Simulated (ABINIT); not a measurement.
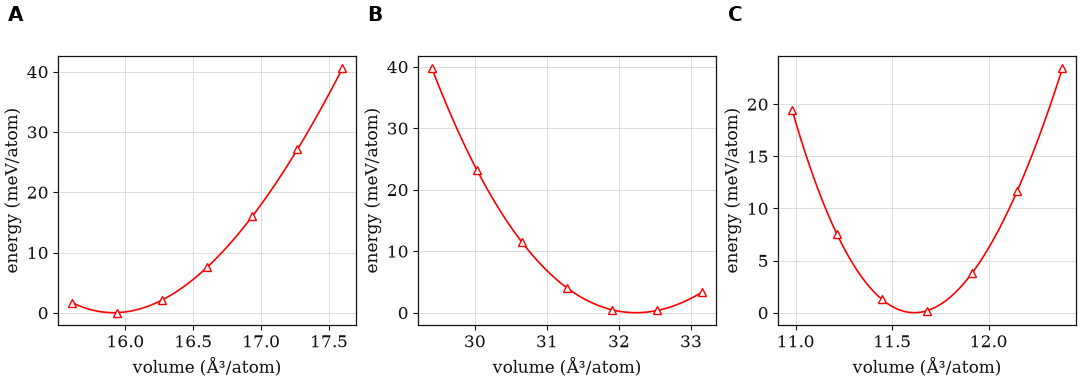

Each panel shows the energy against volume for one of these solids: Al, Fm-3m (No. 225); BP, F-43m (No. 216); SnTe, Fm-3m (No. 225).

Method: plane-wave DFT, no spin polarisation; energies at scaled volumes of the given cell, shape and fractions fixed, counted from the fit's minimum, third-order Birch-Murnaghan fit (ABINIT 10.8.3). Level: revPBE with D3.

Question: Which panel belongs to which solid?

Answer: A is Al (energy from 0.02 meV/atom to 40.56 meV/atom, V0 15.91 Å³/atom, B0 87.8 GPa); B is SnTe (energy from 0.38 meV/atom to 39.74 meV/atom, V0 32.23 Å³/atom, B0 43 GPa); C is BP (energy from 0.19 meV/atom to 23.44 meV/atom, V0 11.62 Å³/atom, B0 164 GPa).

For Al, limits of the calculation: pressures at fixed basis lie under the slope of the energies.

For BP, limits of the calculation: pressures at fixed basis lie under the slope of the energies.

For SnTe, limits of the calculation: pressures at fixed basis lie under the slope of the energies; the cutoff is too low for a sound stress, which is left out.

Cost: 3 timed runs behind this (revPBE+D3 equation of state) took 14 to 55 s of wall time each, on one thread of various AMD EPYC, Arm Neoverse and Intel Xeon processors. Launch command: `abinit run.abi > log 2>&1`. The hosts were shared with other jobs.
